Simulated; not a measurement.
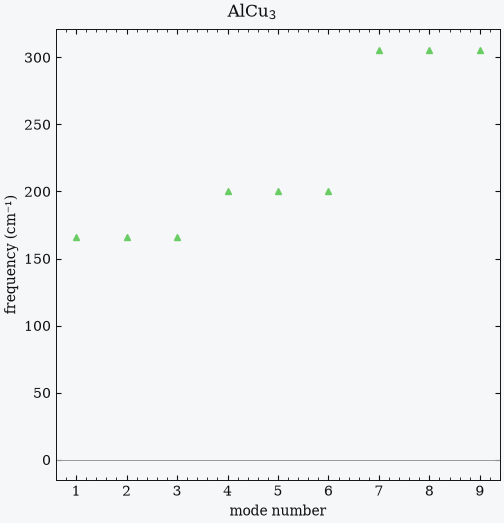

Plotted: zone-centre optical phonon frequencies (the three acoustic modes are left out) for AlCu₃, space group Fm-3m (No. 225).

Starting cell:
```
CELL_PARAMETERS angstrom
0.00000 2.85000 2.85000
2.85000 0.00000 2.85000
2.85000 2.85000 0.00000
ATOMIC_POSITIONS crystal
Al 0.00000 0.00000 0.00000
Cu 0.50000 0.50000 0.50000
Cu 0.25000 0.25000 0.25000
Cu 0.75000 0.75000 0.75000
```

Calculation: harmonic phonon frequencies at the zone centre with atoms at rest in the given cell, without the long-range term of polar modes, the three translations left out, imaginary frequencies are negative; plane waves with PAW datasets, Γ-centred k mesh. Level: LDA, no spin polarisation.

- wave cutoff: 420 eV
- k mesh: 12×12×12
- occupations: Fermi–Dirac
- smearing width: 0.15 eV
- pressure: 0 GPa
- phonon method: linear response

This calculation gives: highest mode 305.6 cm⁻¹ and lowest optical mode 166.4 cm⁻¹.

Now the cell is compressed by 2.0 % in volume, to 11.34 Å³/atom. Predict the effect.

The highest mode rises from 305.6 to 317.4 cm⁻¹ (+3.9 %) and the lowest optical mode rises from 166.4 to 175.2 cm⁻¹ (+5.3 %). The shift of the highest mode amounts to a Grüneisen parameter of 1.88.

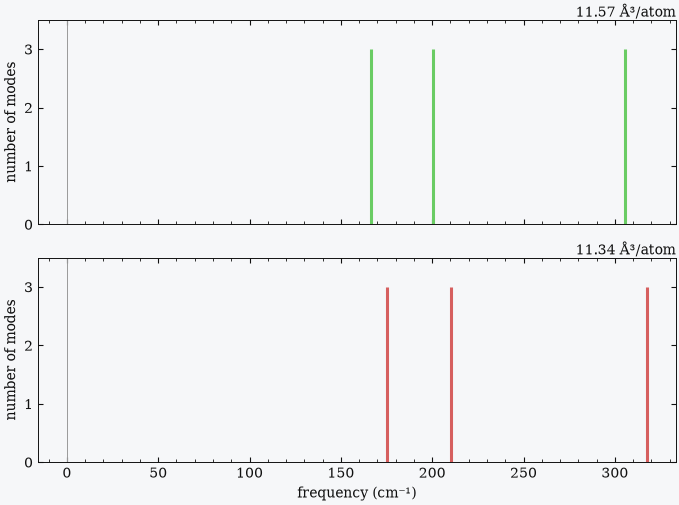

The two results together.

For both, limits of the calculation: metal sensitive to the k mesh.

Of two timed runs behind this (LDA phonon), the shorter took 61 s of wall time and the longer 86 s, on one thread of Intel Xeon 6975P-C (Granite Rapids) or Intel Xeon Platinum 8488C (Sapphire Rapids). Launch command: `dft run input.yaml --threads 1 --pin off --max-ram 3072MiB --backend cpu --events-out ev --progress --plain --runs-dir out`. The hosts were shared, and the program was a development build.
